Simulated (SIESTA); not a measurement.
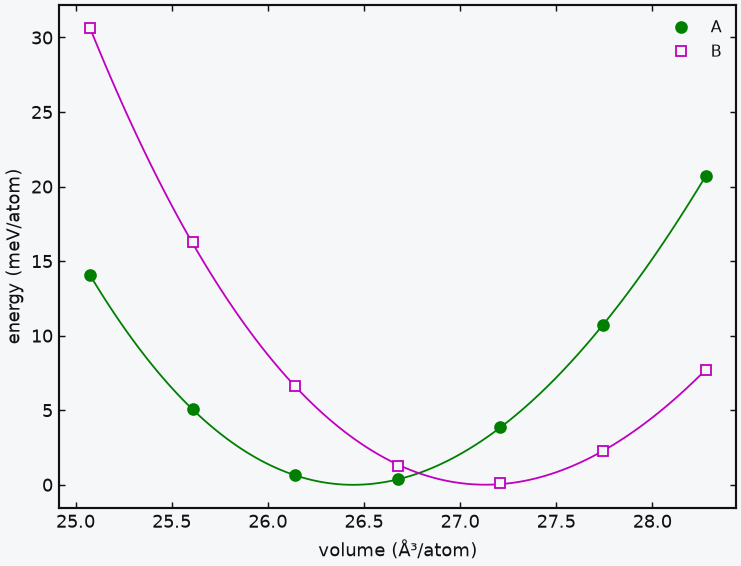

The figure compares two calculations of the energy against volume, each curve from its own zero. The first is for SnSe, space group Pnma (No. 62).

The cell holds 8 atoms.

Calculation (SIESTA 5.4.2): DFT in numerical atomic orbitals with pseudopotentials, no spin polarisation; energies at scaled volumes of the given cell, shape and fractions fixed, counted from the fit's minimum, third-order Birch-Murnaghan fit. Level: PBEsol.

k mesh 2×4×4; occupations Fermi–Dirac; smearing width 0.05 eV; potentials PseudoDojo 0.4 standard, converted to PSML, two zetas on semicore shells; program settings basis DZP, mesh cutoff 500 Ry.

In the second, the level changes from PBEsol to LDA.

> Which of A and B is the second calculation, and what did the change do?

A. The equilibrium volume falls from 27.13 to 26.44 Å³/atom (−2.5 %) and the bulk modulus rises from 54.9 to 58.3 GPa (+6.2 %).

For both, limits of the calculation: mulliken charges mean little with such far-reaching orbitals; the atomic fractions, and in a volume scan the shape, are frozen while scaling, which makes layered, chain and framework solids too stiff.

V0 and the bulk modulus come from third-order Birch–Murnaghan fits.

Wall time of the runs with 8 atoms in the input: LDA single point (7 runs), 77 to 90 s each; PBEsol single point (7 runs), 99 s to 1.8 min each; LDA equation of state, 9.9 min; PBEsol equation of state, 12 min. They ran on one thread of Arm Neoverse V2 or Intel Xeon 6975P-C (Granite Rapids). This isn't a like-for-like benchmark. The hosts were shared with other jobs.
